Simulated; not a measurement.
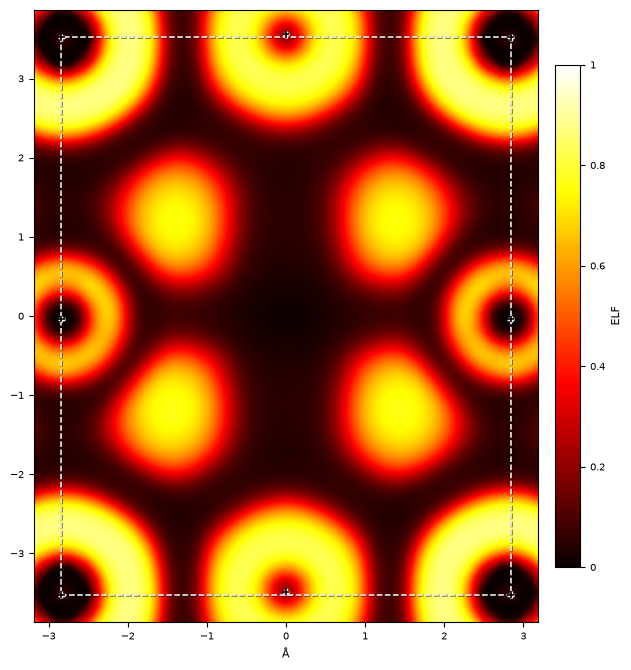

The electron localisation function on a plane through atoms (crosses mark nuclei in the plane).

Theory: DFT, PBEsol, PAW with the program's default frozen-core files, scalar-relativistic.

Candidates:
A. SiO$_{2}$, a = 4.75 Å, b = 4.75 Å, c = 7.56 Å, α = 90.00°, β = 90.00°, γ = 90.00°. Space group I-42d; changed on purpose from its base cell (zz strain of +1 %, PAW files).
B. BaTiO$_{3}$, a = 3.98 Å, b = 5.67 Å, c = 5.81 Å, α = 90.00°, β = 90.00°, γ = 90.00°. Space group Amm2; changed on purpose from its base cell (zz strain of +2 %, PAW files); not relaxed (largest force 0.3 eV/Å); computed pressure about −7 GPa in this cell; computed without spin polarisation.

Q: Which candidate gave the map?

A: Candidate B: BaTiO$_{3}$ on the (101) plane of the conventional cell, which holds Ba, Ti and O. Ba–O (2.84 Å): the ELF is about 0.10 at the midpoint (an ionic contact with no shared pair).

Of two timed runs behind this (inputs of 5 to 6 atoms), the shorter took 4.5 s of wall time and the longer 6.9 s, on 2 threads of Intel Xeon 6975P-C (Granite Rapids) or Intel Xeon Platinum 8375C (Ice Lake). The hosts were shared, and the program was a development build.
